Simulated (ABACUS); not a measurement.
Run report: Nb, geometry relaxation (part 2 of 2)

The same run, continued: Nb (Im-3m, 1 atom in the cell); Kohn-Sham DFT of a periodic cell, revPBE, PseudoDojo NC SR 0.5 PBE standard, no spin polarisation (ABACUS 3.10.1); cutoff 1115.67 eV, 9×9×9 k-mesh, fermi-dirac of 0.05 eV. The structure derives from an entry of the Crystallography Open Database.

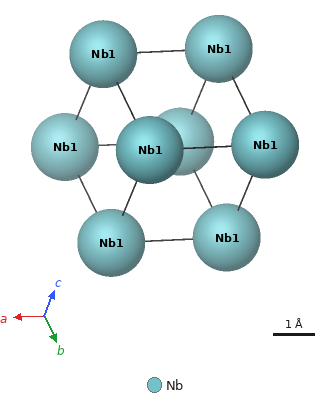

Fig. 1: The geometry at step 1 of the log (spheres-only view of the cell of the calculation, seen at an oblique angle; atoms are numbered from 1 in the order of the input).

### What the program printed, continued
```
 Largest gradient in force is 0.000000 eV/A.
 Threshold is 0.010000 eV/A.

 Largest gradient in stress is 5.939336 kbar.
 Threshold is 0.200000 kbar.

 Relaxation is not converged yet!
DIRECT COORDINATES
    atom                   x                   y                   z     mag                  vx                  vy                  vz
taud_Nb1            0.0000000000        0.0000000000        0.0000000000  0.0000        0.0000000000        0.0000000000        0.0000000000

                          Volume (Bohr^3) = 123.089087
                             Volume (A^3) = 18.239899

 Lattice vectors: (Cartesian coordinate: in unit of a_0)
            -1.658266           +1.658266           +1.658266
            +1.658266           -1.658266           +1.658266
            +1.658266           +1.658266           -1.658266
 Reciprocal vectors: (Cartesian coordinate: in unit of 2 pi/a_0)
            +0.000000           +0.301520           +0.301520
            +0.301520           +0.000000           +0.301520
            +0.301520           +0.301520           +0.000000

 -------------------------------------------
 STEP OF RELAXATION : 2
 -------------------------------------------

[... set-up of the moved cell ...]

 PW ALGORITHM --------------- ION=   2  ELEC=   1--------------------------------
 Notice: Threshold on eigenvalues was too large.
 hsover_error=0.130000 > DRHO=0.000011
 Origin diag ethr = 0.010000
 New diag ethr = 0.000000

 Density error is 0.000009635373
                          Error Threshold = 0.000000085387
----------------------------------------------------------
     Energy           Rydberg                 eV
----------------------------------------------------------
 E_KohnSham     -124.6012090115      -1695.2864202448
 E_Harris       -124.5831392099      -1695.0405679815
 E_Fermi        1.3066312588         17.7776303046
----------------------------------------------------------

 PW ALGORITHM --------------- ION=   2  ELEC=   2--------------------------------

 Density error is 0.000000247579
                          Error Threshold = 0.000000074118
----------------------------------------------------------
     Energy           Rydberg                 eV
----------------------------------------------------------
 E_KohnSham     -124.6012112683      -1695.2864509506
 E_Harris       -124.6035362963      -1695.3180845796
 E_Fermi        1.3071470588         17.7846481236
----------------------------------------------------------

 PW ALGORITHM --------------- ION=   2  ELEC=   3--------------------------------

 Density error is 0.000000009389
                          Error Threshold = 0.000000001904
----------------------------------------------------------
     Energy           Rydberg                 eV
----------------------------------------------------------
 E_KohnSham     -124.6012113244      -1695.2864517144
 E_KS(sigma->0) -124.6007673589      -1695.2804112541
 E_Harris       -124.6009931866      -1695.2834837969
 E_band         -4.9800036098        -67.7564251543
 E_one_elec     -15.3880696937       -209.3654290552
 E_Hartree      15.0807111021        205.1836008801
 E_xc           -26.1603347452       -355.9296141220
 E_Ewald        -98.1326300567       -1335.1629284967
 E_entropy(-TS) -0.0008879310        -0.0120809206
 E_descf        0.0000000000         0.0000000000
 E_exx          0.0000000000         0.0000000000
 E_Fermi        1.3070896791         17.7838674326
----------------------------------------------------------

 charge density convergence is achieved
 final etot is -1695.28645171437 eV
 EFERMI = 17.78386743262 eV

 STATE ENERGY(eV) AND OCCUPATIONS    NSPIN == 1
[... levels at 9 further k points ...]

------------------------------------------------------------------------------------------
 TOTAL-FORCE (eV/Angstrom)
------------------------------------------------------------------------------------------
                       Nb1         0.0000000000         0.0000000000         0.0000000000
------------------------------------------------------------------------------------------

----------------------------------------------------------------
 TOTAL-STRESS (KBAR)
----------------------------------------------------------------
        11.1576885495        -0.0000000000        -0.0000000000
        -0.0000000000        11.1576885495         0.0000000000
         0.0000000000         0.0000000000        11.1576885495
----------------------------------------------------------------
 TOTAL-PRESSURE: 11.157689 KBAR

 Largest gradient in force is 0.000000 eV/A.
 Threshold is 0.010000 eV/A.

 Largest gradient in stress is 11.157689 kbar.
 Threshold is 0.200000 kbar.

 Relaxation is not converged yet!
DIRECT COORDINATES
    atom                   x                   y                   z     mag                  vx                  vy                  vz
taud_Nb1            0.0000000000        0.0000000000        0.0000000000  0.0000        0.0000000000        0.0000000000        0.0000000000

                          Volume (Bohr^3) = 123.913932
                             Volume (A^3) = 18.362128

 Lattice vectors: (Cartesian coordinate: in unit of a_0)
            -1.661962           +1.661962           +1.661962
            +1.661962           -1.661962           +1.661962
            +1.661962           +1.661962           -1.661962
 Reciprocal vectors: (Cartesian coordinate: in unit of 2 pi/a_0)
            +0.000000           +0.300849           +0.300849
            +0.300849           +0.000000           +0.300849
            +0.300849           +0.300849           +0.000000

 -------------------------------------------
 STEP OF RELAXATION : 3
 -------------------------------------------

[... set-up of the moved cell ...]

 PW ALGORITHM --------------- ION=   3  ELEC=   1--------------------------------
 Notice: Threshold on eigenvalues was too large.
 hsover_error=0.130000 > DRHO=0.000029
 Origin diag ethr = 0.010000
 New diag ethr = 0.000000

 Density error is 0.000026635495
                          Error Threshold = 0.000000219985
----------------------------------------------------------
     Energy           Rydberg                 eV
----------------------------------------------------------
 E_KohnSham     -124.6012359233      -1695.2867863992
 E_Harris       -124.6314183011      -1695.6974387170
 E_Fermi        1.2978206227         17.6577554510
----------------------------------------------------------

[... 2 further cycles ...]
 PW ALGORITHM --------------- ION=   3  ELEC=   4--------------------------------

 Density error is 0.000000000192
                          Error Threshold = 0.000000000201
----------------------------------------------------------
     Energy           Rydberg                 eV
----------------------------------------------------------
 E_KohnSham     -124.6012423534      -1695.2868738858
 E_KS(sigma->0) -124.6007973047      -1695.2808186873
 E_Harris       -124.6012638280      -1695.2871660622
 E_band         -5.1135470351        -69.5733766684
 E_one_elec     -15.6955502934       -213.5489172355
 E_Hartree      15.1624914389        206.2962794449
 E_xc           -26.1528913297       -355.8283412591
 E_Ewald        -97.9144020718       -1332.1937844392
 E_entropy(-TS) -0.0008900974        -0.0121103969
 E_descf        0.0000000000         0.0000000000
 E_exx          0.0000000000         0.0000000000
 E_Fermi        1.2970372780         17.6470974988
----------------------------------------------------------

 charge density convergence is achieved
 final etot is -1695.28687388580 eV
 EFERMI = 17.64709749876 eV

 STATE ENERGY(eV) AND OCCUPATIONS    NSPIN == 1
 1/9 kpoint (Cartesian) = 0.00000 0.00000 0.00000 (1553 pws)
       1     -36.773419       0.002743
       2     -12.119827       0.002743
       3     -12.119827       0.002743
       4     -12.119827       0.002743
       5      11.762061       0.002743
       6      18.023407       0.000001
       7      18.023407       0.000001
       8      18.023407       0.000001
       9      20.866481       0.000000
      10      20.866481       0.000000
      11      31.878788       0.000000

 2/9 kpoint (Cartesian) = 0.03343 -0.03343 0.00000 (1537 pws)
       1     -36.747370       0.032922
       2     -12.278784       0.032922
       3     -12.168492       0.032922
       4     -12.121060       0.032922
       5      12.244826       0.032922
       6      17.733706       0.004948
       7      17.931019       0.000112
       8      18.495352       0.000000
       9      20.490788       0.000000
      10      20.874351       0.000000
      11      32.228419       0.000000

 3/9 kpoint (Cartesian) = 0.06686 -0.06686 0.00000 (1555 pws)
       1     -36.680824       0.032922
       2     -12.668011       0.032922
       3     -12.289775       0.032922
       4     -12.124290       0.032922
       5      13.395425       0.032922
       6      17.086799       0.032921
       7      17.583203       0.025748
       8      19.836451       0.000000
       9      20.300232       0.000000
      10      20.968340       0.000000
      11      32.230492       0.000000

 4/9 kpoint (Cartesian) = 0.10028 -0.10028 0.00000 (1563 pws)
       1     -36.604093       0.032922
       2     -13.090205       0.032922
       3     -12.424409       0.032922
       4     -12.128120       0.032922
       5      14.124171       0.032922
       6      16.459748       0.032922
       7      18.016936       0.000020
       8      20.672946       0.000000
       9      21.222888       0.000000
      10      21.775439       0.000000
      11      30.721710       0.000000

 5/9 kpoint (Cartesian) = 0.13371 -0.13371 0.00000 (1556 pws)
       1     -36.553385       0.032922
       2     -13.355552       0.032922
       3     -12.510505       0.032922
       4     -12.130701       0.032922
       5      14.043704       0.032922
       6      16.095610       0.032922
       7      19.472424       0.000000
       8      20.916422       0.000000
       9      21.504687       0.000000
      10      23.551640       0.000000
      11      29.431745       0.000000

 6/9 kpoint (Cartesian) = 0.06686 -0.03343 -0.03343 (1546 pws)
       1     -36.701053       0.065844
       2     -12.545582       0.065844
       3     -12.225328       0.065844
       4     -12.158687       0.065844
       5      13.095119       0.065844
       6      17.392586       0.065441
       7      17.474594       0.063818
       8      19.503838       0.000000
       9      20.082440       0.000000
      10      21.074364       0.000000
      11      32.870688       0.000000

[... levels at 3 further k points ...]

------------------------------------------------------------------------------------------
 TOTAL-FORCE (eV/Angstrom)
------------------------------------------------------------------------------------------
                       Nb1         0.0000000000         0.0000000000         0.0000000000
------------------------------------------------------------------------------------------

----------------------------------------------------------------
 TOTAL-STRESS (KBAR)
----------------------------------------------------------------
        -0.1124308821        -0.0000000000        -0.0000000000
        -0.0000000000        -0.1124308821         0.0000000000
         0.0000000000         0.0000000000        -0.1124308821
----------------------------------------------------------------
 TOTAL-PRESSURE: -0.112431 KBAR

 Largest gradient in force is 0.000000 eV/A.
 Threshold is 0.010000 eV/A.

 Largest gradient in stress is 0.112431 kbar.
 Threshold is 0.200000 kbar.

 Relaxation is converged!

 --------------------------------------------
 !FINAL_ETOT_IS -1695.2868738857985136 eV
 --------------------------------------------
```

### Standard output
```
ABACUS v3.10.1

               Atomic-orbital Based Ab-initio Computation at UStc

 dft_functional readin is: revpbe
 dft_functional in pseudopot file is: PBE
 Please make sure this is what you need

%%%%%%%%%%%%%%%%%%%%%%%%%%%%%%%%%%%%%%%%%%%%%%%%%%%%%%%%%%%%%%%%%%%%%%%%%%%%%%%%%%%%%%%%%%%%%%%%%%%%%%%%%
 Warning: the number of valence electrons in pseudopotential > 5 for Nb: [Kr] 4d4 5s1
 Pseudopotentials with additional electrons can yield (more) accurate outcomes, but may be less efficient.
 If you're confident that your chosen pseudopotential is appropriate, you can safely ignore this warning.
%%%%%%%%%%%%%%%%%%%%%%%%%%%%%%%%%%%%%%%%%%%%%%%%%%%%%%%%%%%%%%%%%%%%%%%%%%%%%%%%%%%%%%%%%%%%%%%%%%%%%%%%%

 UNIFORM GRID DIM        : 32 * 32 * 32
 UNIFORM GRID DIM(BIG)   : 32 * 32 * 32
 ---------------------------------------------------------
 Cell relaxation calculations
 ---------------------------------------------------------
 SPIN    KPOINTS         PROCESSORS  THREADS
 1       35              4           4
 ---------------------------------------------------------
 Use plane wave basis
 ---------------------------------------------------------
 ELEMENT NATOM       XC
 Nb      1
 ---------------------------------------------------------
 Initial plane wave basis and FFT box
 ---------------------------------------------------------
 -------------------------------------------
 STEP OF RELAXATION : 1
 -------------------------------------------
 START CHARGE      : atomic
 ITER       ETOT/eV          EDIFF/eV         DRHO
 DA1     -1.69507262e+03   0.00000000e+00   8.5748e-02
 DA2     -1.69528301e+03  -2.10382421e-01   1.9720e-03
 DA3     -1.69528655e+03  -3.54783176e-03   2.2248e-04
 DA4     -1.69528674e+03  -1.86873102e-04   1.0452e-06
 DA5     -1.69528675e+03  -8.15533383e-06   9.0251e-08
 DA6     -1.69528675e+03  -4.01813189e-08   1.0051e-09
----------------------------------------------------------------
 TOTAL-STRESS (KBAR)
----------------------------------------------------------------
        -5.9393358916        -0.0000000000        -0.0000000000
        -0.0000000000        -5.9393358916         0.0000000000
         0.0000000000         0.0000000000        -5.9393358916
----------------------------------------------------------------
 TOTAL-PRESSURE: -5.939336 KBAR

 ETOT DIFF (eV)       : 0.000000
 LARGEST GRAD (eV/A)  : 0.000000
 -------------------------------------------
 STEP OF RELAXATION : 2
 -------------------------------------------
 ITER       ETOT/eV          EDIFF/eV         DRHO
 DA1     -1.69528642e+03   0.00000000e+00   9.6354e-06
 DA2     -1.69528645e+03  -3.07057635e-05   2.4758e-07
 DA3     -1.69528645e+03  -7.63786705e-07   9.3889e-09
----------------------------------------------------------------
 TOTAL-STRESS (KBAR)
----------------------------------------------------------------
        11.1576885495        -0.0000000000        -0.0000000000
        -0.0000000000        11.1576885495         0.0000000000
         0.0000000000         0.0000000000        11.1576885495
----------------------------------------------------------------
 TOTAL-PRESSURE: 11.157689 KBAR

 ETOT DIFF (eV)       : 0.000297
 LARGEST GRAD (eV/A)  : 0.000000
 -------------------------------------------
 STEP OF RELAXATION : 3
 -------------------------------------------
 ITER       ETOT/eV          EDIFF/eV         DRHO
 DA1     -1.69528679e+03   0.00000000e+00   2.6635e-05
 DA2     -1.69528687e+03  -8.53000426e-05   7.0858e-07
 DA3     -1.69528687e+03  -2.16021814e-06   2.6145e-08
 DA4     -1.69528687e+03  -2.63640480e-08   1.9211e-10
----------------------------------------------------------------
 TOTAL-STRESS (KBAR)
----------------------------------------------------------------
        -0.1124308821        -0.0000000000        -0.0000000000
        -0.0000000000        -0.1124308821         0.0000000000
         0.0000000000         0.0000000000        -0.1124308821
----------------------------------------------------------------
 TOTAL-PRESSURE: -0.112431 KBAR

 ETOT DIFF (eV)       : -0.000422
 LARGEST GRAD (eV/A)  : 0.000000
```

### Trajectory as extended XYZ (Å, eV, eV/Å), 3 frames, from step=0 to step=2
```
1
Lattice="-1.6640 1.6640 1.6640 1.6640 -1.6640 1.6640 1.6640 1.6640 -1.6640" Properties=species:S:1:pos:R:3:forces:R:3 step=0 energy=-1695.28675 pressure_GPa=-0.59
Nb    0.0000    0.0000    0.0000    0.0000   0.0000   0.0000
1
Lattice="-1.6583 1.6583 1.6583 1.6583 -1.6583 1.6583 1.6583 1.6583 -1.6583" Properties=species:S:1:pos:R:3:forces:R:3 step=1 energy=-1695.28645 pressure_GPa=1.12
Nb    0.0000    0.0000    0.0000    0.0000   0.0000   0.0000
1
Lattice="-1.6620 1.6620 1.6620 1.6620 -1.6620 1.6620 1.6620 1.6620 -1.6620" Properties=species:S:1:pos:R:3:forces:R:3 step=2 energy=-1695.28687 pressure_GPa=-0.01
Nb    0.0000    0.0000    0.0000    0.0000   0.0000   0.0000
```

The run was set up as follows.

### The input
```
INPUT_PARAMETERS
suffix              Nb
calculation         cell-relax
basis_type          pw
pseudo_dir          ./
symmetry            1
dft_functional      revpbe
ecutwfc             82
pseudo_rcut         10
nspin               1
nbands              11
ks_solver           dav
smearing_method     fd
smearing_sigma      0.00367493
scf_thr             1e-08
scf_nmax            100
mixing_type         broyden
mixing_beta         0.7
cal_force           1
cal_stress          1
relax_nmax          40
force_thr_ev        0.01
relax_method        cg
out_stru            1
stress_thr          0.2
kpar                4
```

### File STRU
```
ATOMIC_SPECIES
Nb 92.9064 Nb.upf

LATTICE_CONSTANT
1.8897261246

LATTICE_VECTORS
-1.6639500000 1.6639500000 1.6639500000
1.6639500000 -1.6639500000 1.6639500000
1.6639500000 1.6639500000 -1.6639500000

ATOMIC_POSITIONS
Direct

Nb
0.0
1
0.0000000000 0.0000000000 0.0000000000 1 1 1
```

### File KPT
```
K_POINTS
0
Gamma
9 9 9 0 0 0
```

Run as:
```bash
OMP_NUM_THREADS=1 mpirun -np 4 abacus > log
```

### Summary

```tsv
quantity	value
outcome	converged
space group (tolerance 0.01 Å)	Im-3m (229)
electrons treated	13
free energy	−1695.2869 eV
Fermi energy	17.647 eV
gap on the k-point mesh	none (metallic)
pressure	−0.01 GPa
final volume	18.36 Å³
largest force (length of the vector) at the end	under 0.001 eV/Å
final cell	a = 2.879 Å, b = 2.879 Å, c = 2.879 Å, α = 109.47°, β = 109.47°, γ = 109.47°
hardware	4 threads of Intel Xeon (Granite Rapids), 192 GiB of memory available, shared host
```
